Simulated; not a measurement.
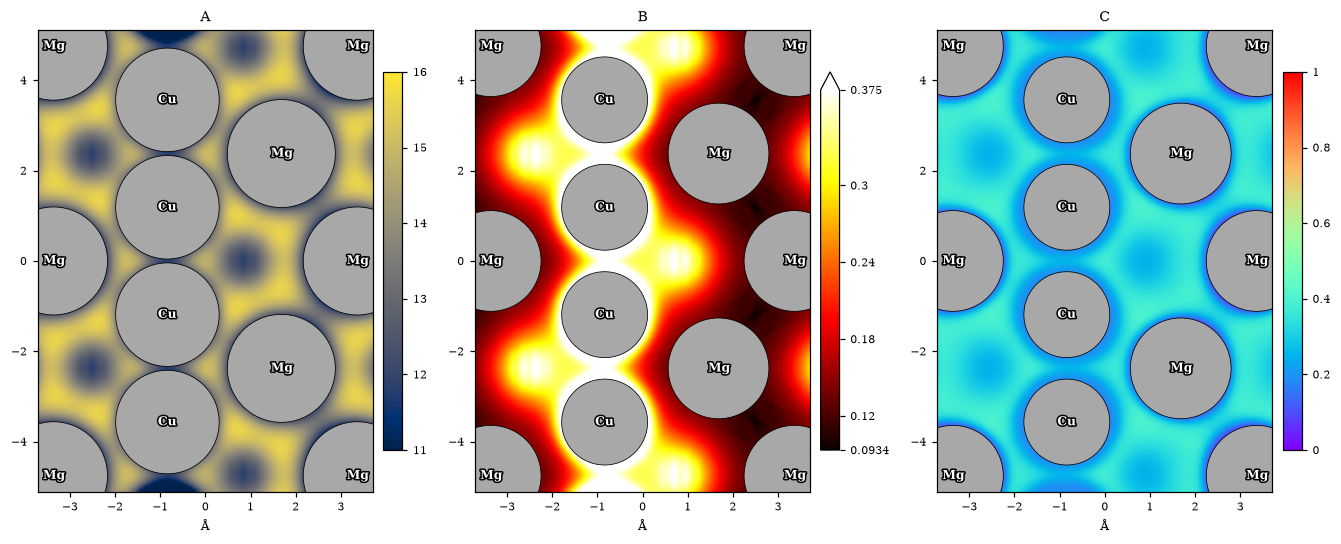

MgCu2: 3 fields on the (110) plane of the conventional cell, with unlabelled colour scales. Grey discs cover the atomic cores.

Space group Fd-3m; computed pressure about 12 GPa in this cell; computed without spin polarisation.

These are results of DFT PBEsol, scalar-relativistic, plane waves, PAW, not measurements.

```
Mg Cu
1.0
     6.72554    0.00000    0.00000
     0.00000    6.72554    0.00000
     0.00000    0.00000    6.72554
Mg Cu
8 16
Cartesian
  3.3628 0.0000 0.0000
  0.0000 3.3628 0.0000
  0.0000 0.0000 3.3628
  3.3628 3.3628 3.3628
  5.0442 1.6814 1.6814
  1.6814 5.0442 1.6814
  1.6814 1.6814 5.0442
  5.0442 5.0442 5.0442
  0.8407 0.8407 0.8407
  4.2035 4.2035 0.8407
  4.2035 0.8407 4.2035
  0.8407 4.2035 4.2035
  0.8407 2.5221 2.5221
  4.2035 5.8848 2.5221
  4.2035 2.5221 5.8848
  0.8407 5.8848 5.8848
  2.5221 2.5221 0.8407
  5.8848 5.8848 0.8407
  5.8848 2.5221 4.2035
  2.5221 5.8848 4.2035
  2.5221 0.8407 2.5221
  5.8848 4.2035 2.5221
  5.8848 0.8407 5.8848
  2.5221 4.2035 5.8848
```

Q: The panels show electron localisation function, electrostatic potential energy of an electron and valence pseudo-density in some order. Assign them.

A: Panel A: electrostatic potential energy of an electron (low next to the atoms, rising into the space between them). Panel B: valence pseudo-density. Panel C: electron localisation function. From the grid: Mg–Cu (2.79 Å): the density is about 0.18 e/Å³ at the midpoint, with its minimum of 0.14 e/Å³ about 1.1 Å from Mg; the ELF is about 0.35 at the midpoint.

Time and hardware: the run behind this (6 atoms in its input) took 55 s of wall time on one thread of Arm Neoverse V2, with a peak memory of 0.44 GiB. Launch command: `dft run input.yaml --threads 1 --pin off --max-ram 2560MiB --backend cpu --events-out ev --progress --plain --runs-dir out`. The host was shared, so the time is rough. The program was a development build.
